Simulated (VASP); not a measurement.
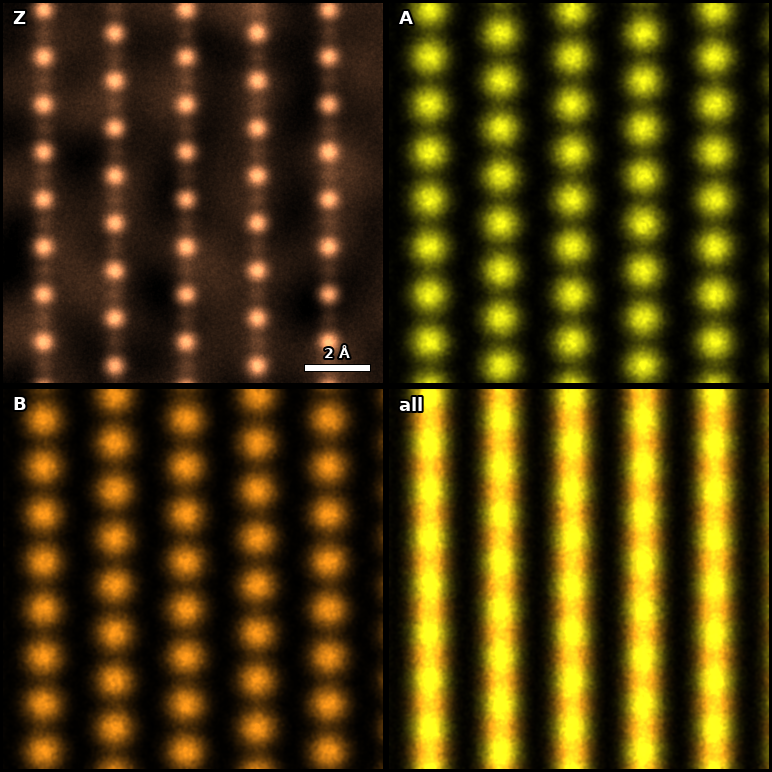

GaBi (F-43m, No. 216) along [221]. Panel Z: Simulation: incoherent imaging, intensity Z^1.7 per atom, probe width 0.50 Å, thin sample. The probe carries 25 % of its weight in a tail 2.5 times as wide. Shot noise and the speckle of an amorphous layer were added. The other panels are simulated element maps (the number of atoms of one element along the beam, blurred by 0.9 Å, with counting noise; each on its own scale, no channelling); the last overlays them. Atomic positions: a cell listed in the Materials Project, as set up for an electronic-structure calculation.

```
Bi Ga
1.0
     6.36533    0.00000    0.00000
     0.00000    6.36533    0.00000
     0.00000    0.00000    6.36533
Bi Ga
4 4
Direct
  0.00000 0.00000 0.00000
  0.00000 0.50000 0.50000
  0.50000 0.00000 0.50000
  0.50000 0.50000 0.00000
  0.25000 0.25000 0.25000
  0.25000 0.75000 0.75000
  0.75000 0.25000 0.75000
  0.75000 0.75000 0.25000
```

**Which element does each lettered map show?**

A: Bi, B: Ga. The projected cell (1.50 × 2.37 Å, 108°) holds 2 columns: 1 of Bi and 1 of Ga. No column is shared by two of the mapped elements.

The PBE single point behind this (2 atoms in its input) needed 20 s of wall time on one MPI rank of AMD EPYC 9R45 (Zen 5). Launch command: `mpirun -np 1 vasp_std > vasp.out`. The host was shared with other jobs.
